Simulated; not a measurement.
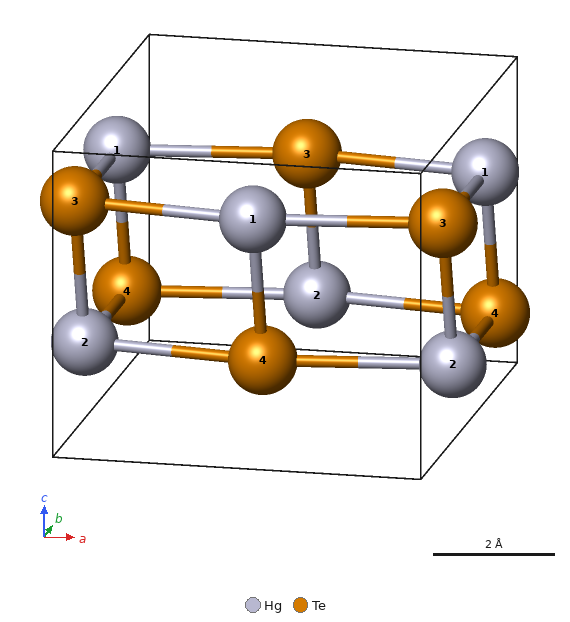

The structure (ball-and-stick view of the cell 2 times as large as that of the calculation, set on its symmetry axes, seen slightly off an axis; atoms are numbered from 1 in the order of the input).

**Single-point calculation, with input and output: HgTe**

System: HgTe (Cmcm, 4 atoms in the cell).
Method: DFT, PBE, plane waves, PAW, spin-polarised.

The structure derives from a Materials Project entry. Some settings of this run were made unusual or wrong on purpose. Figures and captions count atoms from 1; the log counts them from 0 in places.

Input file:
```yaml
crystal:
  lattice:
    - [3.1315624476, -3.6720200184, 0.0]
    - [3.1315624476, 3.6720200184, 0.0]
    - [0.0, 0.0, 5.2745886723]
  atoms:
    - { symbol: Hg, position: [0.3319444959, 0.6680555041, 0.75] }
    - { symbol: Hg, position: [0.6680555041, 0.3319444959, 0.25] }
    - { symbol: Te, position: [0.7707545029, 0.2292454971, 0.75] }
    - { symbol: Te, position: [0.2292454971, 0.7707545029, 0.25] }
basis:
  ecutwfc: 420
kpoints:
  mp_grid: { grid: [12, 12, 10] }
hamiltonian:
  xc: pbe
scf:
  occupations: { method: gaussian, width: 0.15 }
  max_iter: 60
output:
  forces: true
  eigenvalues: true
  stress: true
magnetization:
  spin_polarized: true
  initial_magnetization: 7
```

Command:
```bash
dft run input.yaml --threads 1 --pin off --max-ram 2560MiB --backend cpu --events-out ev --progress --plain --runs-dir out
```

The program's output:
```
Engine: dft, x86_64-unknown-linux-gnu
Pseudopotentials: kind: paw
Pseudopotential: Hg, paw, valence charge 20, recommended cutoff 420 eV (normal), Hg.paw
Pseudopotential: Te, paw, valence charge 16, recommended cutoff 420 eV (normal), Te.paw
Functional definition: PBE
  parameter kappa = 0.804
  parameter beta = 0.06672455060314922
  exchange = pbe_x(kappa = kappa, mu = beta*pi^2/3)
  correlation = pbe_c(beta = beta)
Crystal: 4 atoms, lattice volume = 121.307 Å³
Basis set: ecut = 420 eV, 2343 PW (Γ), exchange–correlation on 72×72×72 points (8 copies of the dense FFT grid, shifted against one another)
Bands: 48, of which v1, the nominal top of the filled ones, is band 36 counted from 1 (35 counted from 0)
Symmetry: 8 space group operations
Space group: Cmcm (ITA 63), of the structure as read, at distance tolerance 5.0e-5 Å
Magnetic group: BNS 63.457 (UNI 555), of the structure as read, at distance tolerance 5.0e-5 Å
k-points: 258 of 1440
Non-local potential: Hg, projectors of the file, l = 0: 3, l = 1: 2, l = 2: 2, l = 3: 1
Non-local potential: Te, projectors of the file, l = 0: 2, l = 1: 2, l = 2: 2, l = 3: 2
PAW form: soft (Blöchl's): semilocal exchange-correlation on the pseudo side does not see the compensation charge
PAW one-centre angular grid: Hg, 590 points (default); XC on 64 Gauss nodes
PAW one-centre angular grid: Te, 590 points (default); XC on 64 Gauss nodes
Initial density: superposition of atomic densities (chi_scale 0.1, normalization cell)
Starting moments: Σ|m| = 7 μB on 4 of 4 sites
Initial wavefunctions: pseudopotential atomic-orbital guess
Functional: x = pbe(κ = 0.804, μ = 0.2195149727645171), c = pbe(β = 0.06672455060314922)
iter 1 solved again at ethr=1.66e-3 eV; its pass at ethr=3.10e-3 eV (dr2=1.19e0 eV) is discarded
SCF iter   1: F=—  HF=-41573.432944 eV  |F-HF|=—  |Δ(HF+E_count)|=         —  Δρ=7.83e-2 (↑7.83e-2 ↓6.43e-2)  dr2=1.21e0  dr2_m=5.52e0  M=7.000 μB ∫|m|=7.000 μB  β_m=1.00  ethr=1.66e-3  ⟨swp⟩=1.0  Hψ=140360  notcnv=0
preconditioner: auto → Kerker (q_TF=auto, 2.501 Å⁻¹)  [metal: Δε(μ)=0.002 eV  Ē_g=10.669 eV  σ=0.150 eV  W_gap=0.01  n_scr=28 (ndim 8)  ℏωp=20.2 eV  f_vac=0.062  D(μ)=2.13/eV (n_scr^D=16)]
spin=Collinear: Kerker preconditioning applied to the charge; magnetization (m = ρ↑ − ρ↓) channel mixes plain (no charge-response kernel on spin).
SCF iter   2: F=—  HF=-41583.968721 eV  |F-HF|=—  |Δ(HF+E_count)|=         —  Δρ=3.36e-2 (↑3.36e-2 ↓3.15e-2)  dr2=9.31e-1  dr2_m=1.07e0  M=0.857 μB ∫|m|=0.878 μB  β_m=0.30  ethr=1.66e-3  ⟨swp⟩=2.5  Hψ=42725  notcnv=0
Mixer restart at iter 2: flushing history
SCF iter   3: F=—  HF=-41585.212616 eV  |F-HF|=—  |Δ(HF+E_count)|=    1.24e0  Δρ=2.42e-2 (↑2.42e-2 ↓2.33e-2)  dr2=6.05e-1  dr2_m=5.61e-1  M=0.683 μB ∫|m|=0.704 μB  β_m=0.30  ethr=1.29e-3  ⟨swp⟩=1.0  Hψ=27103  notcnv=0  defer=274
SCF iter   4: F=—  HF=-41585.720217 eV  |F-HF|=—  |Δ(HF+E_count)|=   5.08e-1  Δρ=1.70e-2 (↑1.54e-2 ↓1.70e-2)  dr2=3.92e-2  dr2_m=2.79e-1  M=0.637 μB ∫|m|=0.653 μB  β_m=0.30  ethr=8.41e-4  ⟨swp⟩=2.5  Hψ=37164  notcnv=0  defer=1444
SCF iter   5: F=—  HF=-41586.067467 eV  |F-HF|=—  |Δ(HF+E_count)|=   3.47e-1  Δρ=1.20e-2 (↑1.16e-2 ↓1.20e-2)  dr2=2.42e-2  dr2_m=1.52e-1  M=0.515 μB ∫|m|=0.533 μB  β_m=0.30  ethr=5.44e-5  ⟨swp⟩=2.0  Hψ=37386  notcnv=0  defer=2709
SCF iter   6: F=—  HF=-41586.245448 eV  |F-HF|=—  |Δ(HF+E_count)|=   1.78e-1  Δρ=8.82e-3 (↑8.82e-3 ↓8.59e-3)  dr2=1.14e-3  dr2_m=8.39e-2  M=0.422 μB ∫|m|=0.441 μB  β_m=0.30  ethr=3.35e-5  ⟨swp⟩=2.0  Hψ=31375  notcnv=0  defer=2709
SCF iter   7: F=—  HF=-41586.342639 eV  |F-HF|=—  |Δ(HF+E_count)|=   9.72e-2  Δρ=6.64e-3 (↑6.64e-3 ↓6.55e-3)  dr2=2.12e-3  dr2_m=4.81e-2  M=0.336 μB ∫|m|=0.356 μB  β_m=0.30  ethr=1.58e-6  ⟨swp⟩=2.1  Hψ=40871  notcnv=0  defer=2709
SCF iter   8: F=—  HF=-41586.396536 eV  |F-HF|=—  |Δ(HF+E_count)|=   5.39e-2  Δρ=5.04e-3 (↑5.04e-3 ↓5.00e-3)  dr2=1.63e-4  dr2_m=2.80e-2  M=0.267 μB ∫|m|=0.288 μB  β_m=0.30  ethr=1.58e-6  ⟨swp⟩=2.5  Hψ=40503  notcnv=0  defer=2709
Mixer restart at iter 8: flushing history
spin-set hold released at iteration 8 (site moments contracting): the magnetisation degrees of freedom join the quasi-Newton model from the next iteration; the mixer history was flushed
SCF iter   9: F=—  HF=-41586.426773 eV  |F-HF|=—  |Δ(HF+E_count)|=   3.02e-2  Δρ=3.89e-3 (↑3.89e-3 ↓3.85e-3)  dr2=1.41e-4  dr2_m=1.66e-2  M=0.212 μB ∫|m|=0.234 μB  β_m=0.65  ethr=2.26e-7  ⟨swp⟩=2.5  Hψ=41076  notcnv=0  defer=2706
SCF iter  10: F=—  HF=-41586.469009 eV  |F-HF|=—  |Δ(HF+E_count)|=   4.22e-2  Δρ=5.73e-4 (↑5.66e-4 ↓5.73e-4)  dr2=3.76e-5  dr2_m=3.58e-4  M=0.035 μB ∫|m|=0.052 μB  β_m=0.82  ethr=1.96e-7  ⟨swp⟩=3.1  Hψ=50447  notcnv=0  defer=2706
SCF iter  11: F=—  HF=-41586.470092 eV  |F-HF|=—  |Δ(HF+E_count)|=   1.08e-3  Δρ=1.31e-4 (↑1.31e-4 ↓1.25e-4)  dr2=9.96e-6  dr2_m=1.73e-5  M=0.007 μB ∫|m|=0.012 μB  β_m=0.91  ethr=5.23e-8  ⟨swp⟩=3.0  Hψ=49484  notcnv=0  defer=2703
SCF iter  12: F=—  HF=-41586.470150 eV  |F-HF|=—  |Δ(HF+E_count)|=   5.77e-5  Δρ=2.09e-5 (↑1.69e-5 ↓2.09e-5)  dr2=2.29e-6  dr2_m=2.05e-7  M=0.000 μB ∫|m|=0.001 μB  β_m=0.96  ethr=1.38e-8  ⟨swp⟩=2.9  Hψ=41766  notcnv=0  defer=2703
SCF iter  13: F=—  HF=-41586.470151 eV  |F-HF|=—  |Δ(HF+E_count)|=   9.08e-7  Δρ=7.67e-6 (↑7.56e-6 ↓7.67e-6)  dr2=7.38e-7  dr2_m=5.25e-9  M=-0.000 μB ∫|m|=0.000 μB  β_m=0.98  ethr=3.18e-9  ⟨swp⟩=2.0  Hψ=31425  notcnv=0  defer=2703
SCF iter  14: F=—  HF=-41586.470151 eV  |F-HF|=—  |Δ(HF+E_count)|=   1.20e-7  Δρ=4.05e-6 (↑4.05e-6 ↓3.59e-6)  dr2=9.20e-8  dr2_m=8.45e-9  M=-0.000 μB ∫|m|=0.000 μB  β_m=0.99  ethr=1.39e-10  ⟨swp⟩=9.9  Hψ=120333  notcnv=0
SCF iter  15: F=-41586.470151 eV  HF=-41586.470151 eV  |F-HF|=2.26e-10  |Δ(HF+E_count)|=   5.00e-8  Δρ=3.68e-7 (↑3.68e-7 ↓3.66e-7)  dr2=7.04e-10  dr2_m=6.16e-11  M=0.000 μB ∫|m|=0.000 μB  ethr=1.28e-10  ⟨swp⟩=4.3  Hψ=73332  notcnv=0
SCF 1 converged in 15 iterations: F = -41586.470151 eV  dr2 = 7.04e-10
  greatest PAW one-centre occupation: 1.000 electrons in one spin orbital (limit 2), on the Hg atom at site 1 (counted from 0), in its partial waves of l = 0
```

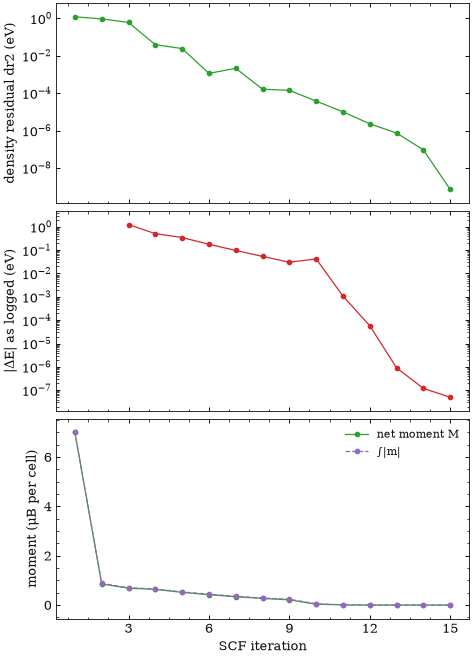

Convergence of the self-consistent field: density residual dr2, size of the energy change and magnetic moment against the SCF iteration. The residual falls almost steadily, with no more than small rises. The net moment goes from 7.0 to 0.0 μB per cell, and ∫|m| falls to zero.

```
WARN: the starting moments were not kept: the SCF closed with an absolute magnetisation of 1.2e-5 μB, where they sum to 7 μB in size (4 sites). That is at most 0.1 of that sum. Measured as dr2_m measures the in/out step, that magnetisation stands 1.0e-11 eV from none, at or under the dr2_threshold of 1.0e-7 eV: it is no larger than a step whose dr2_m would equal this threshold. The system may hold no moment; this SCF shows only that its start led to no more than that. To try another start: raise the starting moments (crystal.atoms[].spin, magnetization.per_species, magnetization.initial_magnetization, or on a non-collinear deck that types none of these the spinor_matrix: blocks that start its atoms; where the total moment is fixed, keep their sum and leave initial_magnetization as it is; typed ones take the place of any that the run laid by itself, positive ones on a crystal's lanthanoids without a Hubbard term where scf.initial_density.shell_occupations: [] is typed) or, if the notice of its spin-set hold's release reads "site moments contracting" or "site moments show no strong build", lengthen the hold (scf.mixing.spin_hold: { on: { confirm: 4 } }). Each may lead to a state that holds a moment. A second SCF, from the converged charge density, with the starting moments and any scf.initial_density.shell_occupations laid on it anew, would have followed, and was not run: the deck does not ask for one (magnetization.retry_lost_moments is false, the default). To let it run, set magnetization.retry_lost_moments: true and run the deck again, where that key's refused combinations let it; where memory then withholds it, that run's warning says so.
SCF converged after 15 iterations
Magnetization: 0.0000 μB (36.0000 up, 36.0000 down)
Absolute magnetization: 0.0000 μB (∫|ρ↑−ρ↓|, with the PAW one-centre terms)
Spin contamination: 0.0000 ħ² per cell (⟨S²⟩ above its minimum at these occupations)
Per-site moments (μB) at R_I (Å): [(5.690110034565882e-8, 1.1314971702660162), (5.690110012508106e-8, 1.1314971702660162), (2.1411910486863598e-6, 1.1314971702660162), (2.1411910488491557e-6, 1.1314971702660162)]
Free energy (F): -41586.470151 eV
Harris-Foulkes:  -41586.470151 eV  (|F-HF|=2.26e-10)
Internal energy: -41586.448707 eV  (E = F + TS)
E sigma→0 (E₀):  -41586.459429 eV
Entropy (-TS):   -0.021444 eV (-5.361 meV/atom)
Fermi energy:    10.133382 eV
--- Per-component energies (eV) ---
  E_band       = -1434.629896
  E_kinetic    = 1569.407573
  E_local      = -8711.522230  (includes V_loc(G=0)·N_el)
  E_nonlocal   = -475.454762
  E_hartree    = 4279.336434
  E_xc         = -689.543882
  E_vxc        = -733.020886  (∫ρ·V_xc dr)
  E_paw        = -29213.595920  (= ΣΔE_a)
  E_vpaw       = -1642.714365  (= ΣTr[D̂ρ^β])
  E_aug_tail   = 0.001459  (compensation charges beyond the density's cutoff)
  E_ewald      = -8345.077379
  E_smearing   = -0.021444  (= −TS)
  E_closure    = 0.000000  (closes the sum)
  Σ components = -41586.470151   (vs F -41586.470151, Δ=0.00e0)
--- Forces (eV/Å), atoms counted from 1 ---
  atom   1  Hg    -0.00000000    -0.31944402     0.00000000
  atom   2  Hg     0.00000000     0.31944402     0.00000000
  atom   3  Te     0.00000000    -0.57132949     0.00000000
  atom   4  Te    -0.00000000     0.57132949     0.00000000
  max |Σ_I F_I| component: 0.00e0 eV/Å
--- Stress (GPa, compression-positive) ---
       -0.170357       0.000000      -0.000000
        0.000000       0.788120       0.000000
       -0.000000       0.000000      10.405663
  P = ⅓ Tr σ = 3.6745 GPa (36.745 kbar)
--- Band table (eV; the first three rows and the last of 516) ---
  k-point 0 ↑: bands = ["-104.7061", "-104.7060", "-53.2321", "-53.2302", "-53.1299", "-53.1284", "-53.1248", "-53.1247", "-26.5834", "-26.5822", "-26.5562", "-26.5521", "-26.5235", "-26.5227", "-26.4451", "-26.4443", "-26.4433", "-26.4416", "-1.9593", "-0.8660", "2.9277", "3.1279", "3.2601", "3.2931", "3.3083", "3.3901", "3.4037", "3.4133", "3.4906", "4.2785", "6.3509", "7.2385", "7.2920", "7.3761", "9.1300", "9.6271", "10.0307", "10.1018", "13.5531", "14.6224", "16.1725", "17.0018", "17.2096", "18.0909", "18.1393", "18.6478", "18.9956", "19.4725"]
  k-point 1 ↑: bands = ["-104.7061", "-104.7060", "-53.2321", "-53.2302", "-53.1299", "-53.1285", "-53.1248", "-53.1247", "-26.5833", "-26.5821", "-26.5560", "-26.5522", "-26.5235", "-26.5228", "-26.4451", "-26.4443", "-26.4433", "-26.4416", "-1.9114", "-0.8529", "2.9150", "3.0266", "3.2385", "3.3276", "3.3287", "3.3620", "3.4106", "3.4800", "3.4801", "4.1240", "5.9861", "7.2948", "7.2948", "8.0235", "8.5429", "9.5693", "10.0800", "10.7599", "13.6122", "14.6877", "15.7122", "17.0140", "17.5683", "17.5766", "18.1812", "18.5308", "19.4696", "19.5450"]
  k-point 2 ↑: bands = ["-104.7061", "-104.7060", "-53.2319", "-53.2304", "-53.1298", "-53.1286", "-53.1248", "-53.1247", "-26.5828", "-26.5818", "-26.5557", "-26.5524", "-26.5237", "-26.5231", "-26.4450", "-26.4444", "-26.4432", "-26.4418", "-1.7729", "-0.8264", "2.8570", "2.8805", "3.1965", "3.2492", "3.3745", "3.4288", "3.4512", "3.4590", "3.5331", "3.7235", "5.6853", "7.1194", "7.4588", "8.0735", "9.0193", "9.3986", "10.1174", "11.7706", "13.7895", "14.9305", "15.1499", "16.8044", "16.8304", "17.5882", "18.3421", "18.8958", "19.3199", "19.3874"]
  k-point 257 ↓: bands = ["-104.7061", "-104.7061", "-53.2312", "-53.2312", "-53.1292", "-53.1292", "-53.1248", "-53.1248", "-26.5813", "-26.5813", "-26.5540", "-26.5540", "-26.5238", "-26.5238", "-26.4444", "-26.4444", "-26.4426", "-26.4426", "-0.8270", "-0.8270", "2.5174", "2.5174", "3.1828", "3.1828", "3.2339", "3.2339", "3.5606", "3.5606", "3.8389", "3.8389", "5.3002", "5.3002", "7.3689", "7.3689", "7.5997", "7.5997", "13.4600", "13.4600", "16.5164", "16.5164", "16.9078", "16.9078", "17.0029", "17.0029", "19.6188", "19.6188", "20.3665", "20.3665"]
```

What the run reported:

| quantity | value |
| --- | --- |
| outcome | converged |
| space group (tolerance 0.01 Å) | Cmcm (63) |
| electrons treated | 72 |
| free energy | −41586.4702 eV |
| Fermi energy | 10.133 eV |
| gap on the k-point mesh | none (metallic) |
| net moment of the cell | 0.00 μB |
| integrated absolute moment | 0.00 μB |
| pressure | 3.67 GPa |
| largest force (length of the vector) | 0.571 eV/Å |
| hardware | 1 thread of AMD EPYC (Zen 5), 64 GiB of memory available, shared host |
| wall time | 71 s |
| peak memory | 1.8 GiB |

Remarks:

A setting was made wrong on purpose: a spin that needn't suit the system (`magnetization`). It hardly changed the energy here: the run converged to that of the sound run within 1 meV per atom. The program warns: starting moments were lost or changed.
